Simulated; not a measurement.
## Electronic structure of CsBr in real space

Input file:

```
crystal:
  lattice:
    - [4.286, 0.0, 0.0]
    - [0.0, 4.286, 0.0]
    - [0.0, 0.0, 4.286]
  atoms:
    - { symbol: Cs, position: [-0.0164980584, -0.0164980584, -0.0466635558] }
    - { symbol: Br, position: [0.5, 0.5, 0.5] }
basis:
  ecutwfc: 420
kpoints:
  mp_grid: { grid: [6, 6, 6] }
hamiltonian:
  xc: pbe
scf:
  occupations: { method: gaussian, width: 0.05 }
output:
  forces: true
  stress: true
  eigenvalues: true
  write_density: true
  write_potential: true
  elf: true
  volumetric_format: npy
```

Command:

```sh
dft run input.yaml --threads 1 --pin off --max-ram 2560MiB --backend cpu --events-out ev --progress --plain --runs-dir out
```

Below, planes, directions and counts refer to the conventional cell (a = 6.06 Å, b = 6.06 Å, c = 4.29 Å, α = 90.00°, β = 90.00°, γ = 90.00°).

Space group Cm; changed on purpose from its base cell (atom 1 (Cs) moved by (-0.100, -0.200) A along [1 1 0] and z).

Method: DFT PBE, scalar-relativistic, plane waves, PAW.

Core electrons are frozen (PAW), and the valence fields are smoothed inside the atomic spheres.

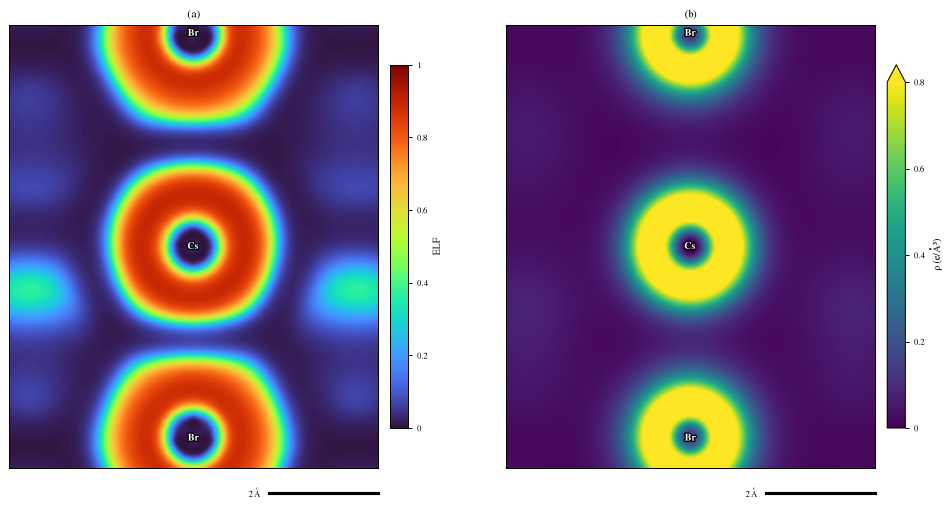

Figure 1. (a) ELF; (b) valence electron density on the (101̄) plane of the conventional cell.

Question: Interpret the plot.

Answer: The plane passes through Cs and Br nuclei.
Cs–Br (3.52 Å): ρ is about 0.09 e/Å³ halfway; the ELF is about 0.05 at the midpoint: an ionic contact with no shared pair.
Cs–Br (3.91 Å): the density is about 0.04 e/Å³ at the midpoint; the ELF is about 0.05 at the midpoint (a closed-shell, largely ionic contact).
Between the atoms the lowest density in this plane is 0.01 e/Å³.
The features right at Cs lie inside the PAW spheres, where the map follows smoothed inner orbitals and isn't to be read closely.

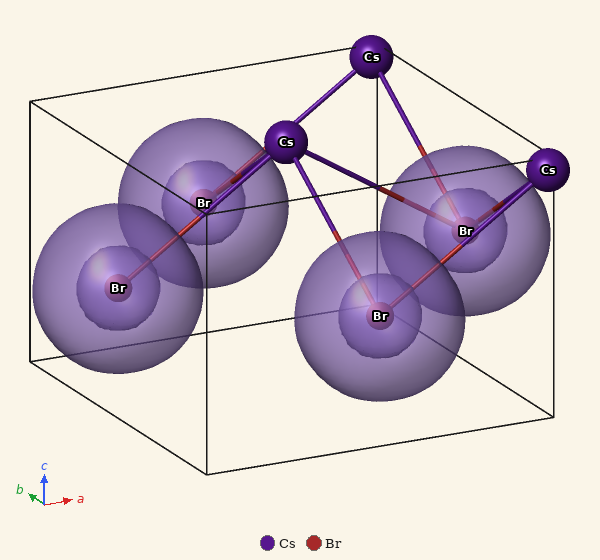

Figure 2. Isosurface of the ELF at 0.75 (purple), seen slightly off an axis. Only the valence region is drawn (cores and ρ < 0.01 e/Å³ removed). Sticks mark near contacts.

Question: What do the ELF domains correspond to?

Answer: The surface consists of two regions wrapped around Br (the valence shell of each), counted in one cell of 4 atoms. Regions shared between cells count once. Profiles from the grid: Cs–Br (3.60 Å): the ELF is about 0.05 at the midpoint: a largely ionic contact.

Question: Does the calculation give a band gap?

Answer: It is gapped, with a Kohn–Sham gap of 4.5 eV on the k-point mesh, an upper bound to the gap of this method.

Time and hardware: the PBE single point behind this (2 atoms in its input) took 8.8 s on one thread of Arm Neoverse V1, with a peak memory of 0.38 GiB. The host was shared, so the time is rough. The program was a development build.
